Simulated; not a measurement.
```
CELL_PARAMETERS angstrom
2.87085 0.00000 0.00000
0.00000 4.06000 0.00000
0.00000 0.00000 43.89597
ATOMIC_POSITIONS crystal
Ti 0.50000 0.50000 0.17086
Ti 0.00000 0.00000 0.20356
Ti 0.50000 0.50000 0.23626
Ti 0.00000 0.00000 0.26896
Ti 0.50000 0.50000 0.30166
Ti 0.00000 0.00000 0.33436
Ti 0.50000 0.50000 0.36706
Ti 0.00000 0.00000 0.39976
```

Not relaxed (largest force 0.4 eV/Å).

Theory: Kohn-Sham DFT of a periodic cell, PBE, built-in PAW.

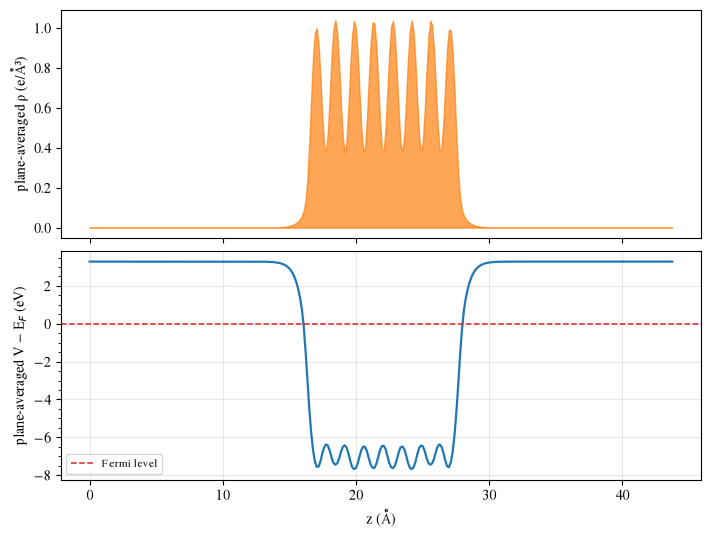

Ti (slab). Plane average of the electrostatic potential (local pseudopotential plus Hartree) felt by an electron and of the valence pseudo-density across the slab.

The density is the valence pseudo-density of a PAW calculation; it isn't the true density close to the nuclei.

Read off the work function of this surface.

The potential is flat in the vacuum, 3.28 eV above the Fermi level; this is the work function, the same on both faces.

How thick is the slab, and how wide the vacuum?

The outermost nuclei are 10.0 Å apart, in 8 atomic planes; the rest of the cell's height, 33.8 Å, is vacuum.

Cost: the run behind this (8 atoms in its input) took 7.5 s on 4 threads of Intel Xeon 6975P-C (Granite Rapids), with a peak memory of 1.3 GiB. Command: `dft run input.yaml --threads 4 --pin off --max-ram 11264MiB --backend cpu --events-out ev --progress --plain --runs-dir out`. The host was shared, and the program was a development build.
